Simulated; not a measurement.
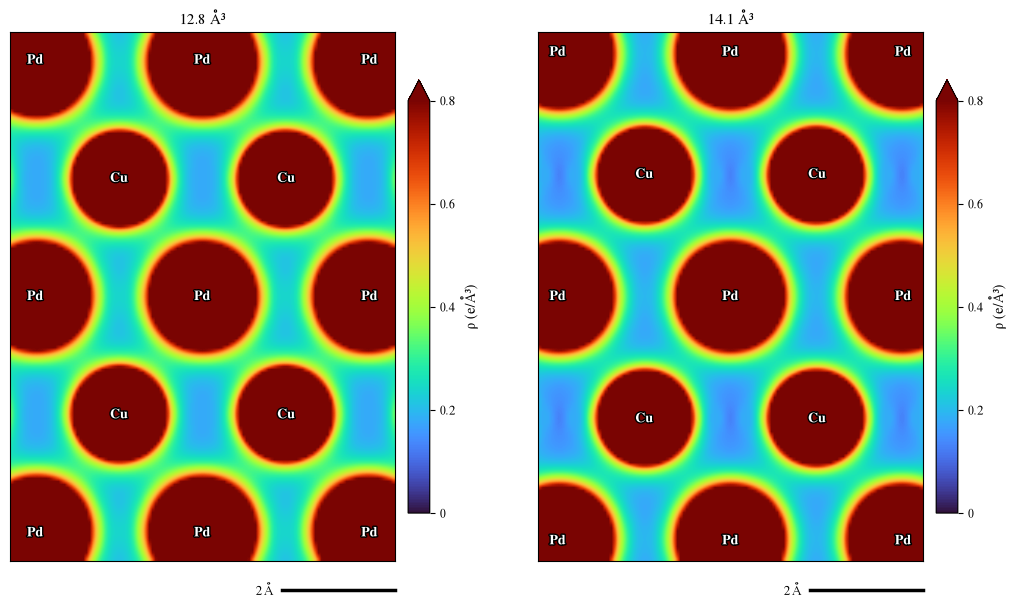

CuPd. The valence electron density of cells scaled evenly to different volumes (given per atom above each panel), on the (101̄) plane of each (indices in the axes of the cell below), at one length scale and on one colour scale.

These are results of Kohn-Sham DFT of a periodic cell, r2SCAN, built-in PAW, not measurements.

In a PAW calculation such maps are meaningful between the atoms, not at the nuclei.

The largest cell:

```xyz
2
Lattice="3.0466 0.0000 0.0000 0.0000 3.0466 0.0000 0.0000 0.0000 3.0466" Properties=species:S:1:pos:R:3 pbc="T T T"
Pd    1.5233    1.5233    1.5233
Cu    0.0000    0.0000    0.0000
```

| volume (Å³/atom) | Cu–Pd contact in the plane (Å) | ρ at its midpoint (e/Å³) | pressure (GPa) | 
| --- | --- | --- | --- |
| 12.81 | 2.553 | 0.334 | 6.2 | 
| 13.87 | 2.622 | ? | ? | 
| 14.14 | 2.638 | 0.283 | −9.5 | 

> What values belong in the row with question marks?

Over the known rows ln ρ falls by 1.95 per Å of Cu–Pd distance (the line through the two), which gives 0.292 e/Å³ at 2.622 Å; the calculation gives 0.292 e/Å³. For the pressure, a straight line in volume between the neighbouring rows gives −6.3 GPa; the calculation gives −7.1, lower because pressure rises ever faster on compression.

Cost: 3 timed runs behind this (r2SCAN single point; inputs of 2 atoms) took 7.6 to 10 s of wall time each, on 2 threads of Intel Xeon at 2.5 GHz (Skylake/Cascade Lake). Launch command: `dft run input.yaml --threads 2 --pin off --max-ram 5632MiB --backend cpu --events-out ev --progress --plain --runs-dir out`. The hosts were shared, so the times are rough. The program was a development build.
